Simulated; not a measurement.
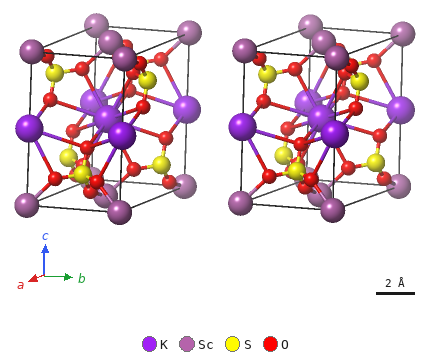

Two geometries of a crystal of KScS2O8 (built on the database_12 type), drawn at one scale. One is the start of a relaxation, the other its converged end. Style: ball-and-stick. Shown: the conventional cell (2 times the calculation's cell), slightly off an axis. Lengths and directions refer to the drawn axes.

The calculation used an electronic-structure code, DFT PBE, scalar-relativistic, plane waves, PAW. Settings: plane-wave cutoff 420 eV; k-point mesh 6 × 6 × 4; occupations gaussian; smearing width 0.02 eV; no spin polarisation; cell and atoms relaxed; force threshold 0.01 eV/Å; at most 80 steps.

### Which geometry has the lower energy?

The right one is the relaxed one. Case: structure listed in a database for this formula (C2/m, No. 12). The largest moves relative to the cell, 0.19 Å, are those of O atoms. By element the largest moves are O 0.19 Å, S 0.12 Å. Sc and K stay in place. The volume changes by +0.8 %, with a 8.541 → 8.706 Å (+1.9 %), b 5.369 → 5.332 Å (−0.7 %), c 8.183 → 8.131 Å (−0.6 %), β 94.7° → 92.9°. Some distances before and after: K–O 2.974 → 2.915 Å, O–Sc 2.083 → 2.062 Å, K–O 2.994 → 2.977 Å, O–S 1.490 → 1.496 Å. Bond angles that change, for instance: Sc–O–S 148.7° → 157.2°, K–O–S 135.2° → 129.3°, K–O–K 107.8° → 111.4°. The space group stays C2/m (No. 12). The energy falls by 3.6 meV per atom in 10 accepted moves (13 points after the start). Largest force component: 0.34 eV/Å at the start, 0.0028 eV/Å at the end. Pressure: 0.67 GPa at the start and 0.00 GPa at the end. The SCF was repeated 3 times at an unchanged geometry on a basis and grid sized afresh for the cell, which shifted the energy by 0.5 meV per atom at most. The run took 8.8 min on 1 thread of Arm Neoverse V1, with other jobs on the host, peak memory 0.66 GiB.
